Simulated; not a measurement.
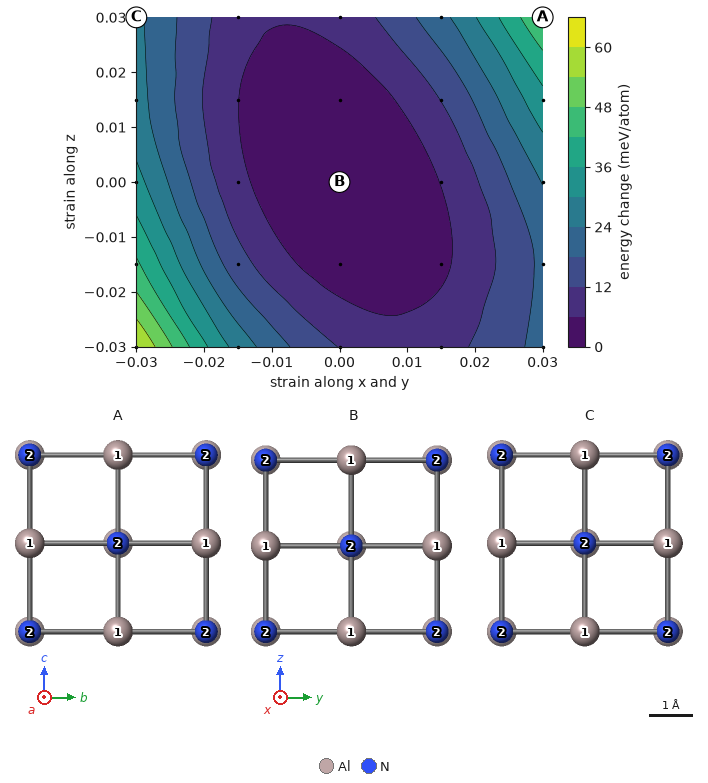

A scan of crystalline AlN (Fm-3m): the cell is strained equally along x and y and separately along z, with the atoms kept at their fractional coordinates. x, y and z are the Cartesian axes of the input. The map is interpolated between the computed points (dots). The lettered frames are marked on it. A ball-and-stick model of the conventional cell (4 times the calculation's cell), seen along the a axis. Lengths and directions refer to the drawn axes.

Computed with an electronic-structure code, DFT PBE, scalar-relativistic, plane waves, PAW. Set-up: plane-wave cutoff 420 eV; k-point mesh 10 × 10 × 10; occupations gaussian; smearing width 0.05 eV; no spin polarisation. Energies (free energies at the smearing named) are counted from the cell as listed in its source, which wasn't relaxed.

Describe the energy landscape.

In pairs of (strain along x and y; strain along z): the lowest computed point lies at (0.000, 0.000) (0.0 meV/atom), the highest at (−0.030, −0.030) (60.3 meV/atom). The valley is tilted: raising the in-plane strain is made harder by raising the strain along z. Over the ranges scanned the energy rises more along the first axis, the in-plane strain. The pressure runs from −18.5 GPa at (0.030, 0.030) to 28.0 GPa at (−0.030, −0.030). The frames lie at A (0.030, 0.030): 47.9 meV/atom, B (0.000, 0.000): 0.0 meV/atom, C (−0.030, 0.030): 25.2 meV/atom.

Cost: 25 of the runs behind this (PBE single point; inputs of 2 atoms) took 0.53 to 1.1 s of wall time each (median 0.88 s), on one thread of AMD EPYC 7R13 (Zen 3). Launch command: `dft run input.yaml --threads 1 --pin off --max-ram 2560MiB --backend cpu --events-out ev --progress --plain --runs-dir out`. The hosts were shared, so the times are rough. The program was a development build.
